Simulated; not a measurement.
Ta$_{2}$CS$_{2}$ (slab)

The calculation's input:

```
crystal:
  lattice:
    - [3.2534728794, 0.0, 0.0]
    - [-1.6267364397, 2.8175901641, 0.0]
    - [0.0, 0.0, 37.2353159834]
  atoms:
    - { symbol: S, position: [0.3333333333, 0.6666666667, 0.4245654583] }
    - { symbol: Ta, position: [0.6666666667, 0.3333333333, 0.4681559205] }
    - { symbol: C, position: [0.0, 0.0, 0.5] }
    - { symbol: Ta, position: [0.3333333333, 0.6666666667, 0.5318440795] }
    - { symbol: S, position: [0.6666666667, 0.3333333333, 0.5754345417] }
  periodic: [true, true, false]
basis:
  ecutwfc: 420
kpoints:
  mp_grid: { grid: [12, 12, 1] }
hamiltonian:
  xc: pbe
  dispersion: d3bj
scf:
  occupations: { method: gaussian, width: 0.1 }
output:
  forces: true
  stress: true
  eigenvalues: true
  write_density: true
  write_potential: true
  elf: true
  volumetric_format: npy
relax:
  adjacent_minimum: "off"
  f_tol: 0.005
  max_steps: 80
  cell: { stress_2d_tol: 0.02 }
```

Command:

```sh
dft run input.yaml --threads 1 --pin off --max-ram 3072MiB --backend cpu --events-out ev --progress --plain --runs-dir out
```

The fields are those of the relaxed geometry.

Method: DFT PBE+D3(BJ), scalar-relativistic, plane waves, PAW.

Core electrons are frozen (PAW), and the valence fields are smoothed inside the atomic spheres.

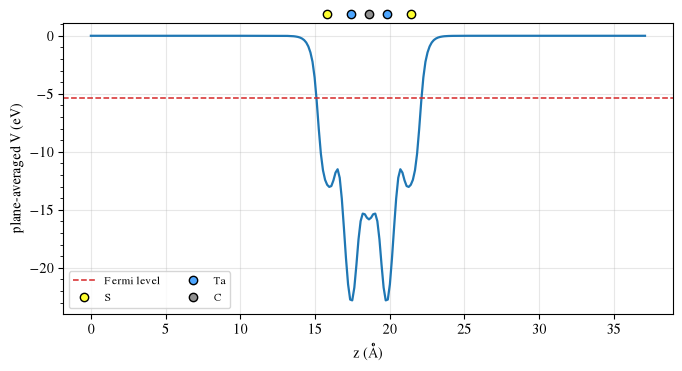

Figure 1. Plane average of the electrostatic potential energy of an electron across the slab. Circles mark the heights of the atoms.

How far below the vacuum level is the Fermi level?

The potential is flat in the vacuum, 5.34 eV above the Fermi level; this is the work function, the same on both faces.

What are the slab's thickness and the vacuum gap?

The outermost nuclei are 5.6 Å apart, in 5 atomic planes; the rest of the cell's height, 31.6 Å, is vacuum.

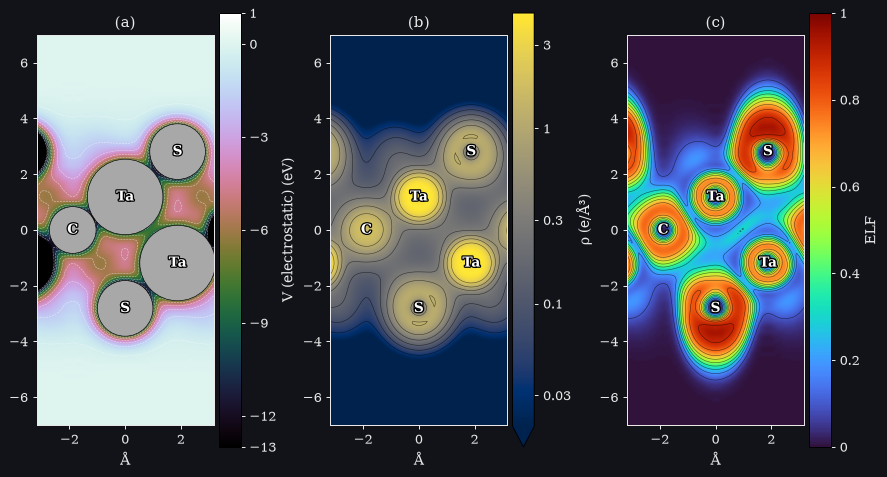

Figure 2. (a) electrostatic potential energy of an electron; (b) valence pseudo-density; (c) ELF on the (110) plane of the calculation cell, a cut from vacuum to vacuum. Grey discs cover the atomic cores in the potential map.

Interpret the plot.

- Atoms in the plane: S, Ta and C.
- Ta–C (2.22 Å): the density is about 0.57 e/Å³ at the midpoint; the ELF peaks at about 0.75 in the valence shell of C, 0.7 Å from its nucleus, and is about 0.25 at the midpoint.
- Ta–S (2.49 Å): the density is about 0.52 e/Å³ at the midpoint; the ELF peaks at about 0.85 in the valence shell of S, 0.8 Å from its nucleus, and is about 0.45 at the midpoint.
- Ta–Ta (3.03 Å): ρ is about 0.27 e/Å³ halfway; the ELF is about 0.30 at the midpoint.
- The density dies away to nearly zero in the vacuum.
- The features right at Ta lie inside the PAW spheres, where the map follows smoothed inner orbitals and isn't to be read closely.
- Outside the cores the potential energy rises away from the atoms and is highest in the vacuum; its zero is arbitrary.

Does the calculation give a band gap?

It is metallic or semimetallic at this level of theory: no gap opens.

Run time: a run of the PBE+D3(BJ) cell relaxation behind this (5 atoms in its input) took 79 s of wall time on one thread of Arm Neoverse V2, with a peak memory of 0.57 GiB. The host was shared, so the time is rough. The program was a development build.
